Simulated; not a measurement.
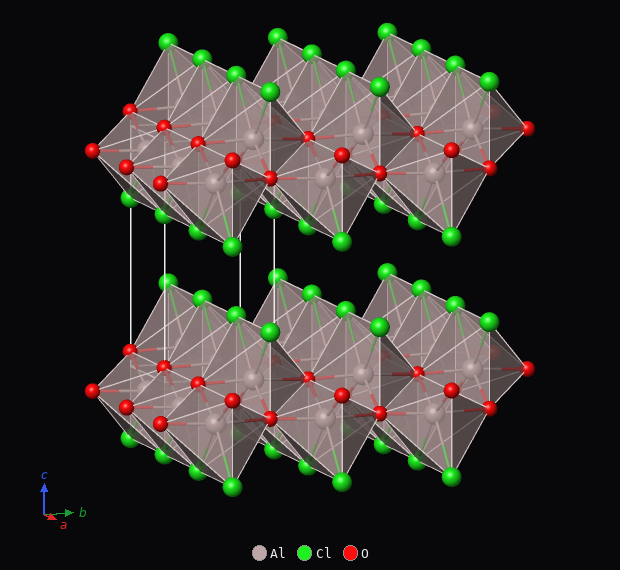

Polyhedra are drawn about Al (bonds: Al–Cl below 2.8 Å and Al–O below 2.3 Å); other atoms are plain spheres.

The compound is AlClO (space group Pmmn, No. 59), taken as a calculation's input that goes back to an entry of the Crystallography Open Database (an earlier step may have relaxed or displaced it).

Sharing among the drawn polyhedra:

```json
{"site": "Al", "polyhedron": "AlCl2O4 octahedron", "corner-sharing neighbours": "2", "edge-sharing": "6", "face-sharing": "0", "bond (Å)": "1.81–2.52"}
```

They form layers of corner- and edge-sharing octahedra parallel to (001).

Timing: the PBEsol single point behind this needed 3.6 s of wall time on 4 threads of Intel Xeon Platinum 8259CL (Skylake/Cascade Lake). Shared host; development build.
